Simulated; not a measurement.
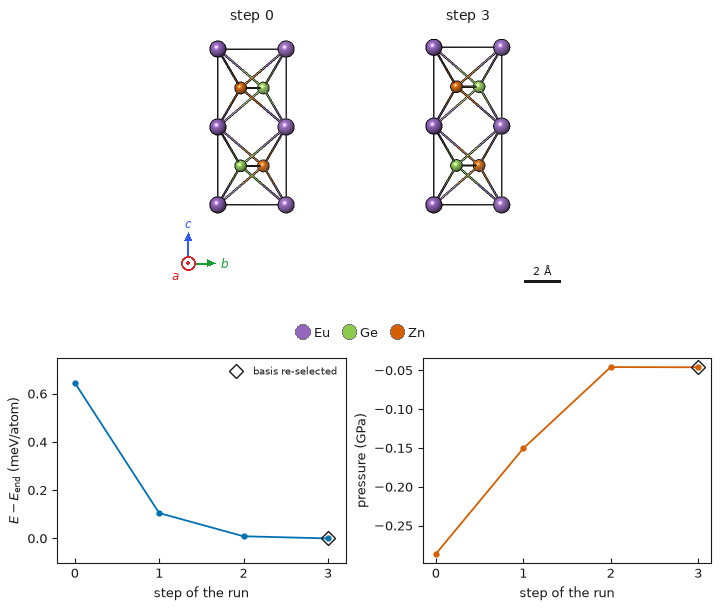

First and last geometry of a relaxation of crystalline EuZnGe (built on the EuZnGe-type type), with the history of the run. The picture is a ball-and-stick view of the cell of the calculation, seen along the a axis.

Level of theory: DFT PBE+U, scalar-relativistic, plane waves, PAW.

Input
```yaml
crystal:
  lattice:
    - [4.3846891351, 0.0, 0.0]
    - [-2.1923445675, 3.7972521787, 0.0]
    - [0.0, 0.0, 8.6748596307]
  atoms:
    - { symbol: Eu, position: [0.0, 0.0, 0.5], spin: 7.62 }
    - { symbol: Eu, position: [0.0, 0.0, 0.0], spin: 7.62 }
    - { symbol: Ge, position: [0.6666666667, 0.3333333333, 0.25] }
    - { symbol: Ge, position: [0.3333333333, 0.6666666667, 0.75] }
    - { symbol: Zn, position: [0.6666666667, 0.3333333333, 0.75] }
    - { symbol: Zn, position: [0.3333333333, 0.6666666667, 0.25] }
basis:
  ecutwfc: 420
  ecutrho_ratio: 4
kpoints:
  mp_grid: { grid: [6, 6, 4] }
hamiltonian:
  xc: pbe
  hubbard: { sites: [{ species: Eu, l: f, u_eff: 6.0 }] }
scf:
  occupations: { method: gaussian, width: 0.05 }
  lower_state_search: "off"
output:
  forces: true
  stress: true
  eigenvalues: true
  populations: true
magnetization:
  spin_polarized: true
relax:
  f_tol: 0.01
  max_steps: 40
  cell: { stress_tol: 0.1, fix: [volume] }
checkpoint:
  read: start.run
  write: ck
  compress: false
  write_wavefunctions: false
  write_every: 100000
```

Run as
```bash
dft run input.yaml --threads 4 --pin off --max-ram 7168MiB --backend cpu --events-out ev --progress --plain --runs-dir out
```

What do the curves and the structures tell?

Answer. It converged. The energy falls by 0.6 meV per atom in 2 accepted moves (3 points after the start). All forces vanish by symmetry, so only the cell relaxes. Pressure: −0.29 GPa at the start and −0.05 GPa at the end. The SCF was repeated once at an unchanged geometry on a basis and grid sized afresh for the cell, which shifted the energy by less than 0.05 meV per atom at most. The atoms keep their places relative to the cell (all moves are under 0.005 Å). The drawn cell changes at constant volume: a = b 4.385 → 4.360 Å (−0.6 %), c 8.675 → 8.772 Å (+1.1 %). Among the contacts that change: Ge3–Zn6 2.532 → 2.517 Å, Eu1–Zn5 3.333 → 3.339 Å, Eu1–Ge3 3.333 → 3.339 Å. The space group stays P6_3/mmc (No. 194).

```json
{"step": "0", "E − E(0), meV/atom": "0.00", "pressure, GPa": "-0.29", "note": ""}
{"step": "1", "E − E(0), meV/atom": "-0.54", "pressure, GPa": "-0.15", "note": ""}
{"step": "2", "E − E(0), meV/atom": "-0.64", "pressure, GPa": "-0.05", "note": ""}
{"step": "3", "E − E(0), meV/atom": "-0.65", "pressure, GPa": "-0.05", "note": "same geometry, new basis"}
```

Cost: the PBE+U fixed-volume relaxation behind this (6 atoms in its input) took 30 s of wall time on 4 threads of Arm Neoverse V2, with a peak memory of 0.87 GiB. The host was shared, so the time is rough. The program was a development build.
